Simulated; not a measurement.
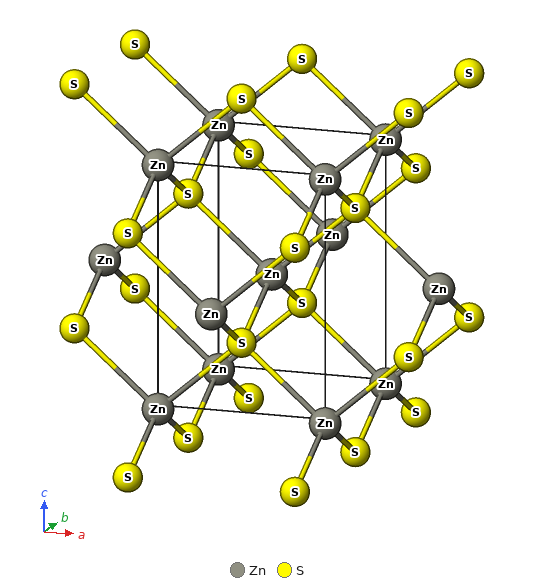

Ball-and-stick representation of a periodic structure, projected slightly off an axis. Thin lines show the conventional unit cell, with boundary atoms drawn in all their periodic places. Atoms of adjacent cells appear where they bond to atoms in the box. Cell: a = 3.849 Å, b = 3.849 Å, c = 5.443 Å, α = 90.00°, β = 90.00°, γ = 90.00°.

What is this?

Chemical formula ZnS. It is body-centred orthorhombic, space group Imm2 (No. 44). Counting shared atoms by their share gives 2 Zn, 2 S, or 4 atoms. Around each Zn lie four S in a distorted tetrahedral arrangement at about 2.2 to 2.5 Å. Each S is bonded to four Zn in a distorted tetrahedral arrangement at about 2.2 to 2.5 Å. The bonds build a three-dimensional framework.

The initial geometry was a structure as deposited in the Crystallography Open Database. The cell was then strained or its atoms displaced on purpose. It was the input of a calculation with the program.

At this level of theory the cell isn't at rest (force components up to 1.4 eV/Å), so its distances can differ from those at equilibrium, the more so the softer the solid.

Time and hardware: the PBE single point behind this (2 atoms in its input) took 1.1 s of wall time on 2 threads of AMD EPYC 9R45 (Zen 5), with a peak memory of 0.42 GiB. Command: `dft run input.yaml --threads 2 --pin off --max-ram 5120MiB --backend cpu --events-out ev --progress --plain --runs-dir out`. The host was shared, so the time is rough. The program was a development build.
